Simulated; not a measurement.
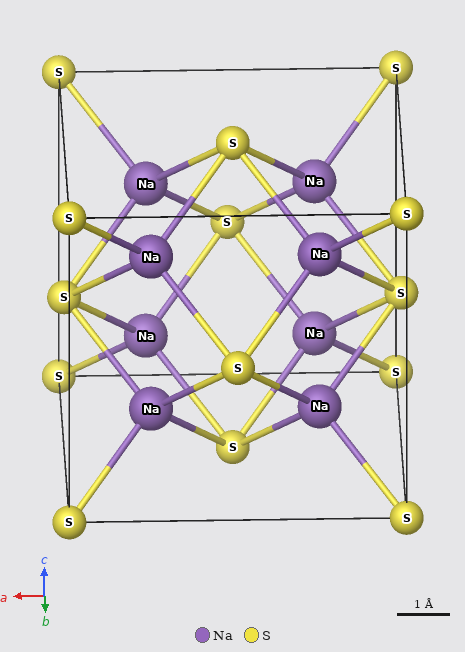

The starting point is a symmetric starting cell of Na₂S. A ball-and-stick model of the conventional cell (4 times the calculation's cell), seen from a free direction. Lengths and directions refer to the drawn axes.

These are results of DFT PBEsol, scalar-relativistic, plane waves, PAW, not measurements. Set-up: plane-wave cutoff 420 eV; k-point mesh 8 × 8 × 8; occupations gaussian; smearing width 0.02 eV; no spin polarisation.

Now this is done to it. The cell is strained by +7.9 % along [1 −1 1] and −4.1 % across it (volume −0.8 %) and the Na atoms are displaced by 0.08 Å relative to the cell. No relaxation follows. The starting cell wasn't computed here and needn't be at equilibrium, so the pressure needn't be due to the change alone.

Question: What is the effect?

Answer: Near-neighbour distances before and after: Na–S 2.826 → 2.721 to 3.128 Å. The space group (tolerance 0.01 Å) goes from Fm-3m (No. 225) to R-3m (No. 166). The pressure is 0.9 GPa (not all of it need come from the change, since the unchanged cell can be under pressure at this level too). The principal stresses (compression positive) are −1.8 GPa along [1 −1 1] and 2.3 GPa across it. The largest forces, 0.29 eV/Å, act on 2 Na atoms of the calculation's cell. The forces point straight back along the displacements (cosine −1.00).

Drawn alike, the variant:

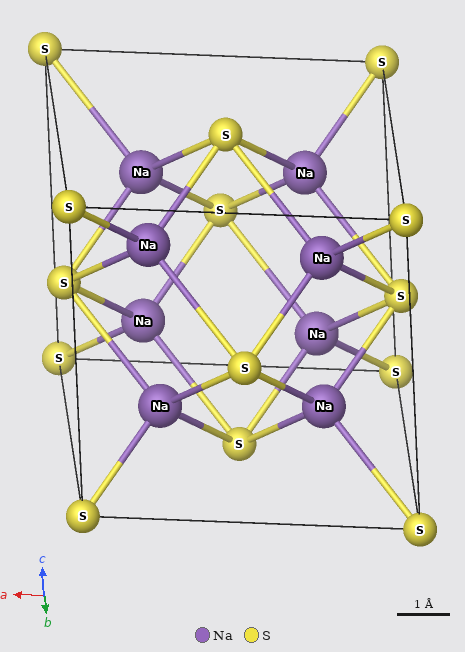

The PBEsol single point behind this (3 atoms in its input) took 2.8 s of wall time on one thread (processor not recorded). The program was a development build.
